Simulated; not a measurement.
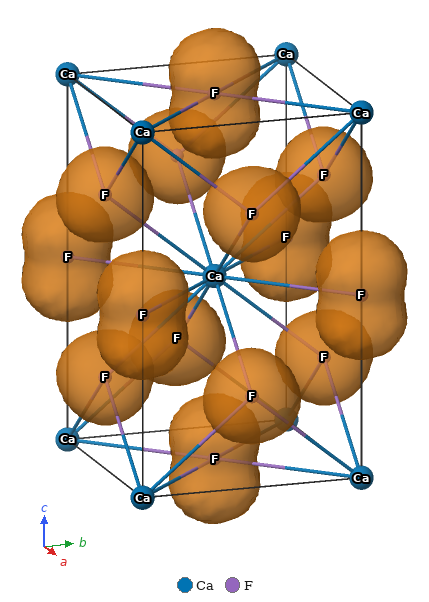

*CaF3. Isosurface of the spin density at +0.02 e/Å³ (orange), seen slightly off an axis. Sticks mark near contacts.*

Space group I4/mmm; a cell that goes back to a database of computed crystals (as listed there, or changed since), not necessarily the ambient phase; spin-polarised.

Computed with DFT PBEsol, scalar-relativistic, plane waves, PAW.

### Describe the spin distribution.

The largest spin moments sit on F: +0.5 μB (×2) in one cell of 8 atoms, with smaller moments on other sites: F (up to +0.23 μB): parallel main moments (a ferromagnetic arrangement) in this solution. The cell of the calculation (4 atoms) carries 1.0 μB of net spin moment.

Time and hardware: a run of the PBEsol cell relaxation behind this (4 atoms in its input) took 6.4 min of wall time on one thread of Arm Neoverse V1, with a peak memory of 0.72 GiB. The host was shared with other jobs. The program was a development build.
